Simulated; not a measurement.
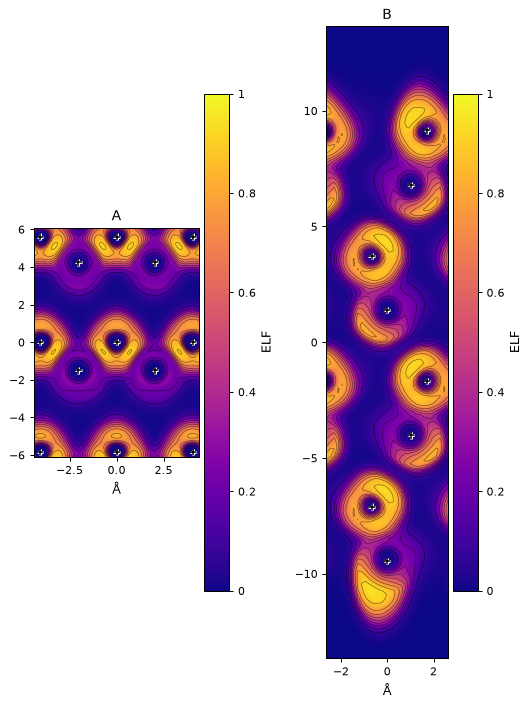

The electron localisation function of 2 systems, each on a plane through atoms (crosses mark nuclei in the plane).

Computed with DFT r2SCAN, scalar-relativistic, plane waves, PAW.

System 1: InGaP2, the (011) plane of the calculation cell. Space group R3m; a structure from a database of computed crystals, not necessarily the ambient phase.

System 2: GeS (slab), the (100) plane of the calculation cell, a cut from vacuum to vacuum. 

Q: Match each panel to its system.

A: Panel A is system 1, InGaP2: the plane holds In, Ga and P. In–P (2.52 Å): the ELF peaks at about 0.90 in the valence shell of P, 0.9 Å from its nucleus, and is about 0.55 at the midpoint. Panel B is system 2, GeS: the plane holds Ge and S. Ge–S (2.44 Å): the ELF peaks at about 0.90 in the valence shell of S, 0.9 Å from its nucleus, and is about 0.70 at the midpoint.

Run times: of two timed runs behind this (r2SCAN single point; inputs of 12 to 16 atoms), the shorter needed 47 s of wall time and the longer 70 s, on 2 threads of Intel Xeon 6975P-C (Granite Rapids). The hosts were shared, and the program was a development build.
